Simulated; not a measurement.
System: TiSi₂, space group Immm (No. 71).

Starting cell:
```
CELL_PARAMETERS angstrom
-1.46704 1.69434 4.16747
1.46704 -1.69434 4.16747
1.46704 1.69434 -4.16747
ATOMIC_POSITIONS crystal
Ti 0.00000 0.00000 0.00000
Si 0.33038 0.33038 0.00000
Si 0.66962 0.66962 0.00000
```

Displacement pattern for amplitude 1 (x, y, z for each atom, in the order of the cell):
```
atom      x     y     z
 Ti1   0.00  0.00  0.00
 Si2   1.00  0.00  0.00
 Si3  -1.00  0.00  0.00
```

Computed with an electronic-structure code: a normal mode of the cell frozen into a crystal at growing amplitude, by plane-wave density functional theory with PAW datasets, free energies less that of the undisturbed cell; scalar-relativistic. Level: PBEsol, no spin polarisation.

wave cutoff 420 eV; k mesh 22×22×22; occupations Gaussian; smearing width 0.15 eV; k shift (0, 0, 0) (mesh steps); start relaxed.

The points at mode amplitude −0.15, −0.05, 0.1 and 0.2 follow from computed ones by symmetry.

Describe the result: the energy change against mode amplitude. The mode amplitude takes the values −0.200, −0.150, −0.100, −0.050, 0.000, 0.025, 0.050, 0.075, 0.100, 0.125, 0.150, 0.175, 0.200 Å.

The energy rises on both sides of the starting structure, which is therefore the lowest of these points. The energy change is 206.5 meV/cell at mode amplitude −0.200 Å and 206.5 meV/cell at 0.200 Å; the lowest computed point is at mode amplitude 0.000 Å (0.0 meV/cell), in a single well. The harmonic force constant k (E = k x²/2 near the start) is 10.1 eV/Å². The phonon wavenumber is 221 cm⁻¹.

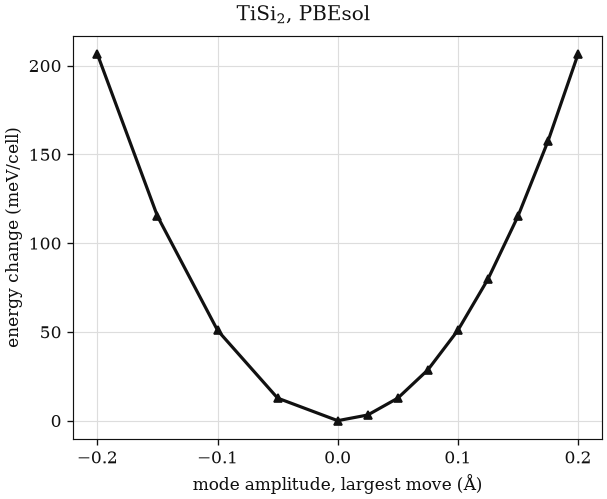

Time and hardware: 9 of the runs behind this (PBEsol single point; inputs of 3 atoms) took 39 to 54 s of wall time each (median 40 s), on 1 to 2 threads of Arm Neoverse V1 or Arm Neoverse V2. Launch command of the longest: `dft run input.yaml --threads 1 --pin off --max-ram 2560MiB --backend cpu --events-out ev --progress --plain --runs-dir out`. The hosts were shared, and the program was a development build.
